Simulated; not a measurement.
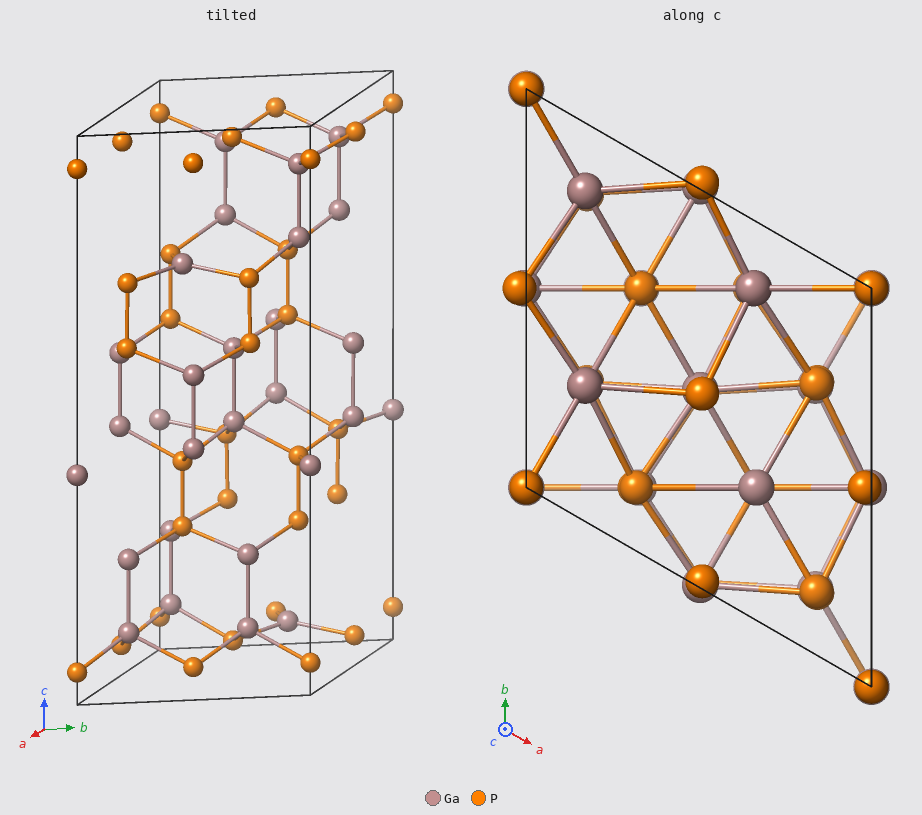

View slightly off an axis and along the c axis, drawn as a ball-and-stick model. The conventional unit cell is drawn as a box. Cell: a = 7.769 Å, b = 7.769 Å, c = 19.305 Å, α = 90.00°, β = 90.00°, γ = 120.00°.

Composition: Ga$_{7}$P$_{8}$. The lattice is rhombohedral (trigonal R) and the space group R3m (No. 160). The cell comprises 3 formula units: 21 Ga, 24 P. Ga takes three kinds of site: 9b with three P and one Ga in a tetrahedral arrangement (about 2.4 Å to P, 2.5 Å to Ga); 3a with three P in a trigonal planar arrangement at about 2.4 Å; 9b with three P and one Ga in a distorted tetrahedral arrangement (about 2.4 Å to P, 2.5 Å to Ga). Counting atoms within bonding range gives coordination numbers of P 3 to 4 (mean 3.6). The bonds build a three-dimensional framework.

The structure was taken from a structure listed in the Materials Project. Later steps of the study changed the cell or its atoms. It was the input of a calculation with the program.

Timing: the PBE path search behind this (15 atoms in its input) took 19 min of wall time on 4 threads of Arm Neoverse V1, with a peak memory of 5.2 GiB. The host was shared, so the time is rough. The program was a development build.
